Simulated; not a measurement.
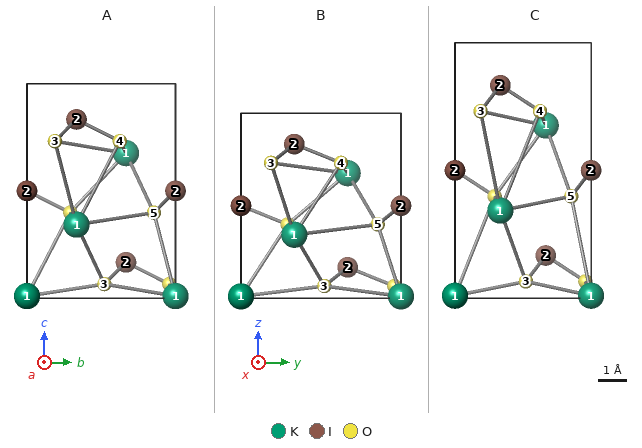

Energy scan for solid KIO₃ (R3m), in which the ratio of the cell's length along z to its lengths across, counted as 1 for the reference, is changed at fixed volume (a c/a path), with the atoms kept at their fractional coordinates. x, y and z are the Cartesian axes of the input. The picture is a ball-and-stick view of the conventional cell (3 times the calculation's cell), seen along the a axis. Lengths and directions refer to the drawn axes.

Method: DFT LDA, scalar-relativistic, plane waves, PAW. Set-up: plane-wave cutoff 420 eV; k-point mesh 6 × 6 × 6; occupations gaussian; smearing width 0.05 eV; no spin polarisation. Energies (free energies at the smearing named) are counted from the cell as listed in its source, which wasn't relaxed.

Question: Order these geometries by energy, lowest first.

Answer: Lowest first: A (the relative ratio 1.00, 0.0 meV/atom), B (the relative ratio 0.80, 98.4 meV/atom), C (the relative ratio 1.30, 138.0 meV/atom). Over the whole scan: of the computed points the lowest is at the relative ratio 1.00, 0.0 meV/atom. The distortion keeps the space group R3m. At the relative ratio 1.30 the cell of the drawing goes a 6.340 → 5.809 Å, b 6.340 → 5.809 Å, c 7.924 → 9.439 Å.

Cost: 9 of the runs behind this (LDA single point; inputs of 5 atoms) took 5.8 to 6.3 s of wall time each (median 6.1 s), on one thread (processor not recorded). Launch command: `dft run input.yaml --threads 1 --pin off --max-ram 1228MiB --backend cpu --events-out ev --progress --plain --runs-dir out`. The program was a development build.
